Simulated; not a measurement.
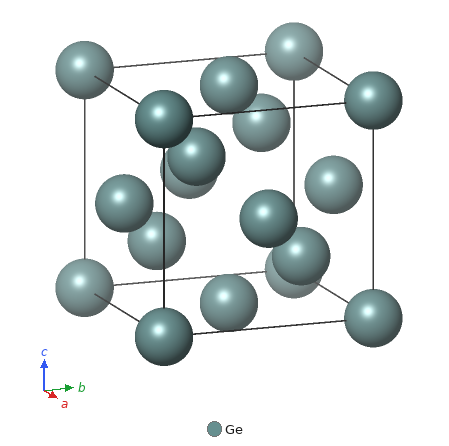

An orthographic spheres-only view of the structure, slightly off an axis. The conventional unit cell is drawn as a box. Cell: a = 5.440 Å, b = 5.440 Å, c = 5.440 Å, α = 90.00°, β = 90.00°, γ = 90.00°.

Caption:

The element is germanium. The symmetry is that of Fd-3m (No. 227), on a face-centred cubic lattice. Among the common structure types it is diamond. The cell holds eight atoms. Around each Ge lie four Ge in a tetrahedral arrangement at about 2.4 Å.

The cell started as a measured structure from the Crystallography Open Database. The cell was then strained or its atoms displaced on purpose. It went into a calculation with the program.

At this level of theory the cell isn't at rest (compressed, at 15 GPa), so its distances can differ from those at equilibrium, the more so the softer the solid.

The PBE single point behind this (2 atoms in its input) needed 2.3 s of wall time on one thread (processor not recorded). The program was a development build.
